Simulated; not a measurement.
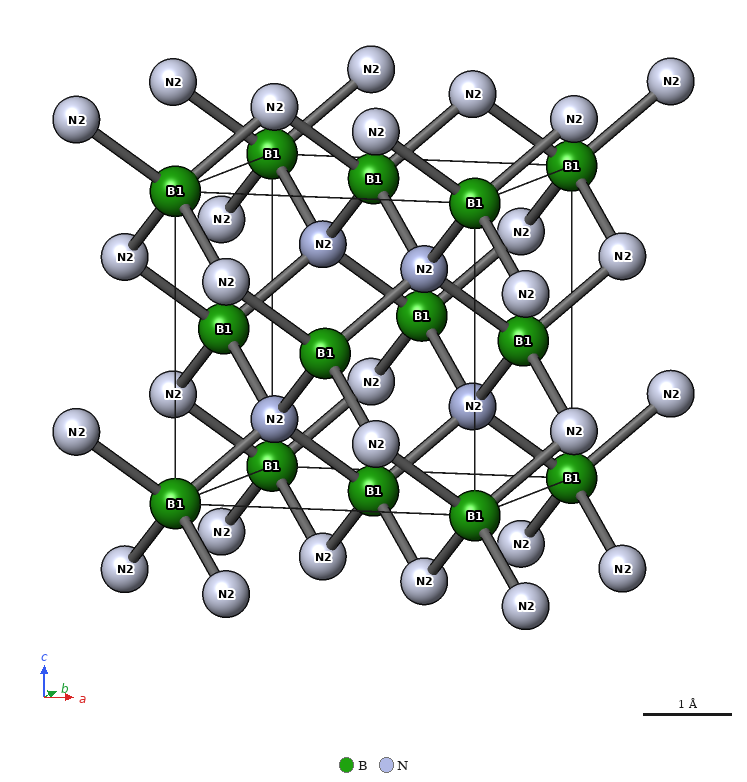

Figure 1. The input geometry of run 1 (ball-and-stick view of the cell 4 times as large as that of the calculation, set on its symmetry axes, seen slightly off an axis; neighbours outside the cell are drawn fainter; atoms are numbered from 1 in the order of the input). Near neighbours in the crystal (not all of them lie inside the picture): B has 4 N at 1.55 Å; N has 4 B at 1.55 Å.

# What a change does: single-point calculation on BN

System: BN (F-43m, 2 atoms in the cell).
Method of run 1: DFT PBE, scalar-relativistic, plane waves, PAW, no spin polarisation.

The structure derives from a Materials Project entry. Text and figures count atoms from 1; the logs count them from 0 in places.

### Input, run 1
```yaml
crystal:
  lattice:
    - [0.0, 1.7940407097, 1.7940407097]
    - [1.7940407097, 0.0, 1.7940407097]
    - [1.7940407097, 1.7940407097, 0.0]
  atoms:
    - { symbol: B, position: [0.0, 0.0, 0.0] }
    - { symbol: "N", position: [0.75, 0.75, 0.75] }
basis:
  ecutwfc: 420
kpoints:
  mp_grid: { grid: [12, 12, 12] }
hamiltonian:
  xc: pbe
scf:
  occupations: { method: gaussian, width: 0.02 }
output:
  forces: true
  stress: true
  eigenvalues: true
```

Launched with:
```bash
dft run input.yaml --threads 1 --pin off --max-ram 2560MiB --backend cpu --events-out ev --progress --plain --runs-dir out
```

Hardware: 1 thread of Intel Xeon @ 2.50GHz (Skylake/Cascade Lake), 192 GiB of memory available, shared host.

### Output, shortened to warnings, some set-up lines, iterations and results (run 1)
```
Basis set: ecut = 420 eV, 229 PW (Γ), exchange–correlation on 36×36×36 points (8 copies of the dense FFT grid, shifted against one another)
Symmetry: 24 space group operations
k-points: 72 of 1728 (time reversal used)
Initial density: superposition of atomic densities (neutral atoms: chi_scale 0, normalization atom), corrected by the library's trained network
[...]
SCF iter   1: F=—  HF=-542.262600 eV  |F-HF|=—  |Δ(HF+E_count)|=         —  Δρ=1.51e-3  dr2=9.04e-5  ethr=1.77e-3  ⟨swp⟩=4.9  Hψ=3750  notcnv=0
SCF iter   2: F=—  HF=-542.262816 eV  |F-HF|=—  |Δ(HF+E_count)|=   2.16e-4  Δρ=8.15e-4  dr2=2.16e-5  ethr=1.13e-6  ⟨swp⟩=2.0  Hψ=1441  notcnv=0
SCF iter   3: F=—  HF=-542.262896 eV  |F-HF|=—  |Δ(HF+E_count)|=   7.99e-5  Δρ=3.03e-4  dr2=8.39e-6  ethr=2.70e-7  ⟨swp⟩=2.3  Hψ=837  notcnv=0
SCF iter   4: F=-542.262896 eV  HF=-542.262896 eV  |F-HF|=4.32e-8  |Δ(HF+E_count)|=   5.95e-7  Δρ=3.20e-5  dr2=2.62e-8  ethr=1.05e-7  ⟨swp⟩=2.6  Hψ=881  notcnv=0
SCF iter   5: F=-542.262896 eV  HF=-542.262896 eV  |F-HF|=1.20e-8  |Δ(HF+E_count)|=   3.29e-8  Δρ=1.48e-5  dr2=5.74e-9  ethr=3.28e-10  ⟨swp⟩=1.0  Hψ=582  notcnv=0
SCF iter   6: F=-542.262896 eV  HF=-542.262896 eV  |F-HF|=1.03e-11  |Δ(HF+E_count)|=   1.31e-8  Δρ=1.22e-6  dr2=4.79e-11  ethr=7.18e-11  ⟨swp⟩=1.4  Hψ=1743  notcnv=0
SCF 1 converged in 6 iterations: F = -542.262896 eV  dr2 = 4.79e-11
SCF converged after 6 iterations
Free energy (F): -542.262896 eV
Harris-Foulkes:  -542.262896 eV  (|F-HF|=1.03e-11)
Internal energy: -542.262896 eV  (E = F + TS)
E sigma→0 (E₀):  -542.262896 eV
Fermi energy:    13.793326 eV
--- Per-component energies (eV) ---
  E_band       = 28.446690
  E_kinetic    = 186.961266
  E_local      = -173.095971  (includes V_loc(G=0)·N_el)
  E_nonlocal   = 56.780984
  E_hartree    = 48.529095
  E_xc         = -93.777786
  E_vxc        = -116.665121  (∫ρ·V_xc dr)
  E_paw        = -206.587257  (= ΣΔE_a)
  E_vpaw       = -22.592767  (= ΣTr[D̂ρ^β])
  E_aug_tail   = 0.000103  (compensation charges beyond the density's cutoff)
  E_ewald      = -361.073331
  E_smearing   = -0.000000  (= −TS)
  E_closure    = -0.000000  (closes the sum)
  Σ components = -542.262896   (vs F -542.262896, Δ=0.00e0)
--- Forces (eV/Å), atoms counted from 1 ---
  atom   1  B     -0.00000000     0.00000000    -0.00000000
  atom   2  N      0.00000000     0.00000000     0.00000000
  max |Σ_I F_I| component: 4.81e-16 eV/Å
--- Stress (GPa, compression-positive) ---
       11.964334      -0.000000      -0.000000
        0.000000      11.964334       0.000000
       -0.000000       0.000000      11.964334
  P = ⅓ Tr σ = 11.9643 GPa (119.643 kbar)
```

For run 2 the input was changed thus:
```diff
-    - [0.0, 1.7940407097, 1.7940407097]
-    - [1.7940407097, 0.0, 1.7940407097]
-    - [1.7940407097, 1.7940407097, 0.0]
+    - [0.0, 1.7753514265, 1.7753514265]
+    - [1.7753514265, 0.0, 1.7753514265]
+    - [1.7753514265, 1.7753514265, 0.0]
```

How does run 2 compare with run 1?

With the same functional and potentials, run 2 lies 20.8 meV per atom higher. The gap on the mesh goes from 4.49 to 4.53 eV. The pressure goes from 11.96 to 25.74 GPa. The volume per atom goes from 5.77 to 5.60 Å³. The cell is scaled evenly with the atoms at fixed fractional positions, so −ΔP/Δ ln V estimates the bulk modulus midway between the two volumes: about 440 GPa. The number of SCF iterations is the same.

### Output, shortened to warnings, some set-up lines, iterations and results (run 2)
```
Basis set: ecut = 420 eV, 229 PW (Γ), exchange–correlation on 36×36×36 points (8 copies of the dense FFT grid, shifted against one another)
Symmetry: 24 space group operations
k-points: 72 of 1728 (time reversal used)
Initial density: superposition of atomic densities (neutral atoms: chi_scale 0, normalization atom), corrected by the library's trained network
[...]
SCF iter   1: F=—  HF=-542.220815 eV  |F-HF|=—  |Δ(HF+E_count)|=         —  Δρ=2.01e-3  dr2=1.22e-4  ethr=1.77e-3  ⟨swp⟩=4.9  Hψ=3739  notcnv=0
SCF iter   2: F=—  HF=-542.221123 eV  |F-HF|=—  |Δ(HF+E_count)|=   3.08e-4  Δρ=9.31e-4  dr2=3.19e-5  ethr=1.52e-6  ⟨swp⟩=2.0  Hψ=1500  notcnv=0
SCF iter   3: F=—  HF=-542.221238 eV  |F-HF|=—  |Δ(HF+E_count)|=   1.15e-4  Δρ=3.64e-4  dr2=7.62e-6  ethr=3.98e-7  ⟨swp⟩=2.2  Hψ=850  notcnv=0
SCF iter   4: F=-542.221242 eV  HF=-542.221242 eV  |F-HF|=6.47e-8  |Δ(HF+E_count)|=   3.41e-6  Δρ=3.42e-5  dr2=5.29e-8  ethr=9.53e-8  ⟨swp⟩=2.8  Hψ=918  notcnv=0
SCF iter   5: F=-542.221242 eV  HF=-542.221242 eV  |F-HF|=7.51e-9  |Δ(HF+E_count)|=   7.63e-8  Δρ=9.03e-6  dr2=2.83e-9  ethr=6.61e-10  ⟨swp⟩=2.2  Hψ=856  notcnv=0
SCF iter   6: F=-542.221242 eV  HF=-542.221242 eV  |F-HF|=2.50e-11  |Δ(HF+E_count)|=   8.22e-9  Δρ=5.16e-7  dr2=8.45e-12  ethr=3.53e-11  ⟨swp⟩=1.2  Hψ=1776  notcnv=0
SCF 1 converged in 6 iterations: F = -542.221242 eV  dr2 = 8.45e-12
SCF converged after 6 iterations
Free energy (F): -542.221242 eV
Harris-Foulkes:  -542.221242 eV  (|F-HF|=2.50e-11)
Internal energy: -542.221242 eV  (E = F + TS)
E sigma→0 (E₀):  -542.221242 eV
Fermi energy:    14.331520 eV
--- Per-component energies (eV) ---
  E_band       = 31.317887
  E_kinetic    = 188.886259
  E_local      = -170.006731  (includes V_loc(G=0)·N_el)
  E_nonlocal   = 57.077750
  E_hartree    = 47.724198
  E_xc         = -94.245651
  E_vxc        = -117.278737  (∫ρ·V_xc dr)
  E_paw        = -206.782786  (= ΣΔE_a)
  E_vpaw       = -22.809165  (= ΣTr[D̂ρ^β])
  E_aug_tail   = 0.000102  (compensation charges beyond the density's cutoff)
  E_ewald      = -364.874382
  E_smearing   = -0.000000  (= −TS)
  E_closure    = -0.000000  (closes the sum)
  Σ components = -542.221242   (vs F -542.221242, Δ=0.00e0)
--- Forces (eV/Å), atoms counted from 1 ---
  atom   1  B     -0.00000000     0.00000000    -0.00000000
  atom   2  N      0.00000000     0.00000000     0.00000000
  max |Σ_I F_I| component: 5.55e-16 eV/Å
--- Stress (GPa, compression-positive) ---
       25.742472      -0.000000      -0.000000
       -0.000000      25.742472       0.000000
       -0.000000       0.000000      25.742472
  P = ⅓ Tr σ = 25.7425 GPa (257.425 kbar)
```

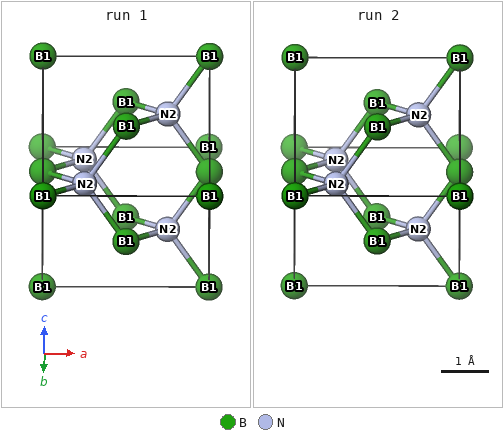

Figure 2. The two input geometries at one scale (ball-and-stick view of the cell 4 times as large as that of the calculation, set on its symmetry axes, seen at an oblique angle). No atom moves by more than 0.005 Å relative to the cell. The drawn cell changes as follows: a = b = c 3.588 → 3.551 Å (−1.0 %); the volume changes by −3.1 %. Among the contacts that change: B1–N2 1.554 → 1.537 Å.

### The two runs side by side

| quantity | run 1 | run 2 |
| --- | --- | --- |
| outcome | converged | converged |
| free energy per atom (eV) | −271.1314 | −271.1106 |
| gap on the mesh (eV) | 4.49 | 4.53 |
| pressure (GPa) | 11.96 | 25.74 |
| volume per atom (Å³) | 5.77 | 5.60 |
| largest force (eV/Å) | 0.000 | 0.000 |
| SCF iterations | 6 | 6 |
| irreducible k-points | 72 | 72 |
| plane waves at Γ | 229 | 229 |
| wall time (shared host) | 1.5 s | 1.5 s |

For run 1: The cell is under a pressure of 12.0 GPa at this level, so it is not at its volume of zero pressure. For run 2: The cell is under a pressure of 26 GPa at this level, so it is not at its volume of zero pressure.
